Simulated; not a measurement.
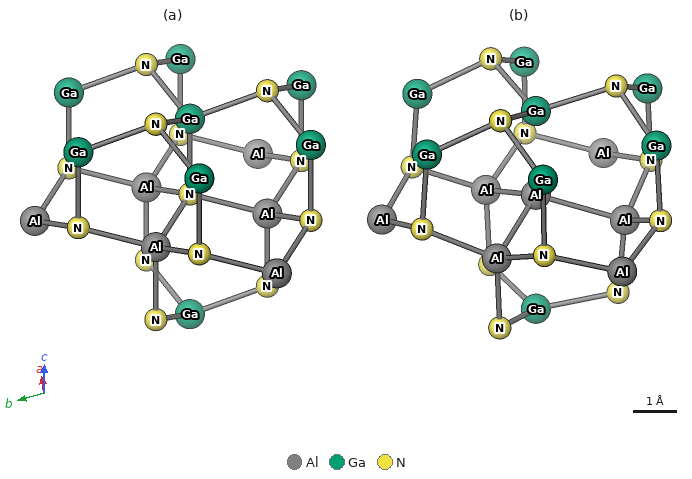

Left: perfect AlGaN$_{2}$. Right: the same region with one point defect, after relaxing the atoms in a supercell of 36 sites. A ball-and-stick model of the atoms within 3.8 Å of one point, seen from a free direction.

Theory: DFT PBE, scalar-relativistic, plane waves, PAW. (plane-wave cutoff 420 eV; k-point mesh 3 × 3 × 3; occupations gaussian; smearing width 0.01 eV; no spin polarisation) The cell is small and the k-mesh coarse, so the numbers are rough. A uniform background neutralises the charged cell. The axes drawn are those of the host's conventional cell.

> Which defect is it?

A nitrogen atom is replaced by aluminium.

The charge state of the cell is −2.

> How does the lattice respond?

In the host the N atom has 3 Al at 1.92 Å, 1 Ga at 1.98 Å; the Al atom ends with 1 Ga at 2.20 Å, 3 Al at 2.23 Å. Of the host's atoms, an aluminium atom moves furthest from its site, by 0.33 Å.

Wall-clock times with 36 atoms in the input, where recorded: PBE single point, 12 s; PBE relaxation, 2.1 min. They ran on 4 threads of Arm Neoverse V1. This isn't a like-for-like benchmark. The machines were shared with other jobs. The program was a development build.
